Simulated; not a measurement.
```cif
data_structure
_symmetry_space_group_name_H-M 'P 1'
_symmetry_Int_Tables_number 1
_cell_length_a 4.2166
_cell_length_b 4.2166
_cell_length_c 38.5769
_cell_angle_alpha 90.000
_cell_angle_beta 90.000
_cell_angle_gamma 120.000
_cell_volume 594.00
loop_
_atom_site_label
_atom_site_type_symbol
_atom_site_fract_x
_atom_site_fract_y
_atom_site_fract_z
_atom_site_occupancy
Te1 Te 0.66667 0.33333 0.04149 1
Te2 Te 0.33333 0.66667 0.37482 1
Te3 Te 0.00000 0.00000 0.70816 1
Te4 Te 0.00000 0.00000 0.29184 1
Te5 Te 0.66667 0.33333 0.62518 1
Te6 Te 0.33333 0.66667 0.95851 1
Te7 Te 0.33333 0.66667 0.23715 1
Te8 Te 0.00000 0.00000 0.57048 1
Te9 Te 0.66667 0.33333 0.90381 1
Te10 Te 0.33333 0.66667 0.09619 1
Te11 Te 0.00000 0.00000 0.42952 1
Te12 Te 0.66667 0.33333 0.76285 1
Sb1 Sb 0.66667 0.33333 0.19179 1
Sb2 Sb 0.33333 0.66667 0.52513 1
Sb3 Sb 0.00000 0.00000 0.85846 1
Sb4 Sb 0.00000 0.00000 0.14154 1
Sb5 Sb 0.66667 0.33333 0.47487 1
Sb6 Sb 0.33333 0.66667 0.80821 1
Ge1 Ge 0.00000 0.00000 0.00000 1
Ge2 Ge 0.66667 0.33333 0.33333 1
Ge3 Ge 0.33333 0.66667 0.66667 1
```

Space group R-3m; a cell that goes back to a database of computed crystals (as listed there, or changed since), not necessarily the ambient phase.

All numbers below come from Kohn-Sham DFT of a periodic cell, LDA, built-in PAW.

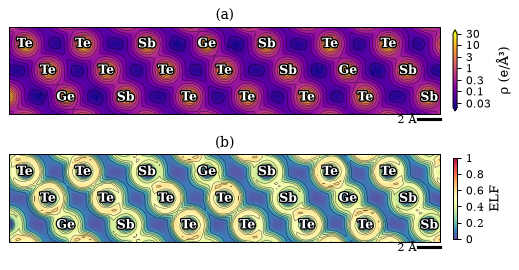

GeSb2Te4. (a) valence pseudo-density; (b) ELF on the (110) plane of the conventional cell.

In a PAW calculation such maps are meaningful between the atoms, not at the nuclei.

Read the bonding off the picture.

Answer.
- The plane passes through Te, Sb and Ge nuclei.
- Ge–Te (2.91 Å): the density is about 0.29 e/Å³ at the midpoint; the ELF peaks at about 0.65 in the valence shell of Te, 1.3 Å from its nucleus, and is about 0.55 at the midpoint.
- Sb–Te (3.00 Å): the density is about 0.31 e/Å³ at the midpoint; the ELF peaks at about 0.60 between the atoms.
- Between the atoms the lowest density in this plane is 0.02 e/Å³.

Metal or insulator at this level of theory?

Answer. It is gapless in this calculation (a metal or semimetal).

The LDA cell relaxation behind this (7 atoms in its input) took 81 s on 4 threads of Arm Neoverse V1, with a peak memory of 0.93 GiB. Command: `dft run input.yaml --threads 4 --pin off --max-ram 11264MiB --backend cpu --events-out ev --progress --plain --runs-dir out`. The host was shared, and the program was a development build.
